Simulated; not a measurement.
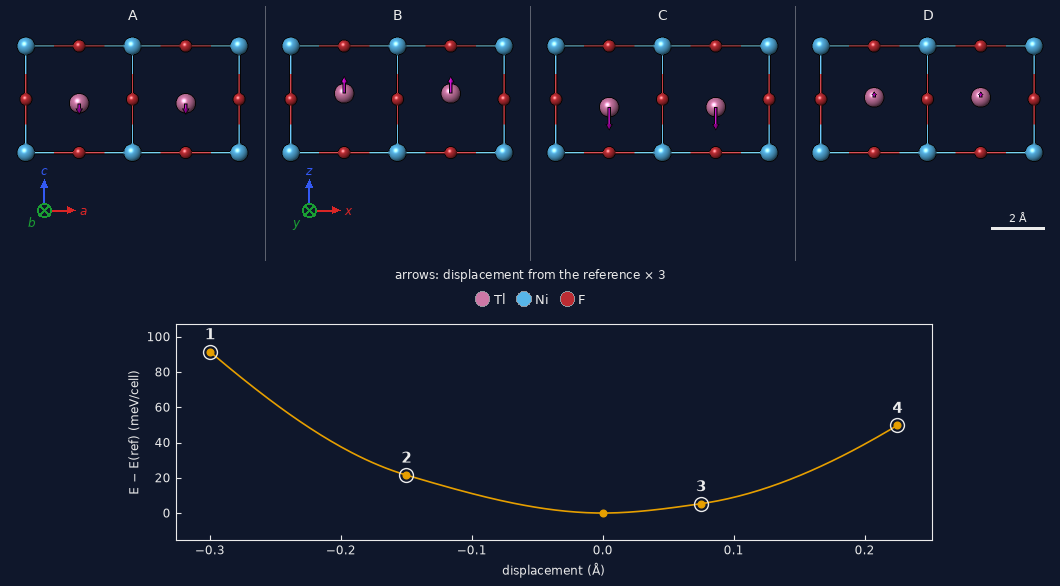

Energy scan for crystalline TlNiF3 (Pm-3m), in which the whole Tl sublattice is shifted rigidly, along Cartesian [0 0 1], all else fixed. The frames are shuffled; the numbered points of the plot belong to them. The picture is a ball-and-stick view of the cell of the calculation, repeated 2 × 2 × 1 with one cell outlined, seen along the b axis. Purple arrows: displacements from the reference.

Theory: DFT PBEsol, scalar-relativistic, plane waves, PAW. Set-up: plane-wave cutoff 420 eV; k-point mesh 8 × 8 × 8; occupations gaussian; smearing width 0.03 eV; collinear spin. Energies (free energies at the smearing named) are counted from the relaxed crystal.

Which frame belongs to which numbered point?

Answer. Point 1 is frame C (the displacement −0.30 Å, 91.5 meV/cell); 2 is frame A (the displacement −0.15 Å, 21.5 meV/cell); 3 is frame D (the displacement 0.075 Å, 5.3 meV/cell); 4 is frame B (the displacement 0.225 Å, 49.7 meV/cell). Of the computed points the lowest is at the displacement 0.00 Å, 0.0 meV/cell. The end points stand at 91.5 meV/cell (−0.30 Å) and 49.7 meV/cell (0.225 Å). A fit over the points gives a curvature at zero of about 2 eV/Å² per cell. The distortion takes the space group from Pm-3m to P4mm.

Cost: 5 of the runs behind this (PBEsol single point; inputs of 5 atoms) took 12 to 46 s of wall time each (median 41 s), on one thread of Intel Xeon Platinum 8488C (Sapphire Rapids). Launch command: `dft run input.yaml --threads 1 --pin off --max-ram 2560MiB --backend cpu --events-out ev --progress --plain --runs-dir out`. The hosts were shared with other jobs. The program was a development build.
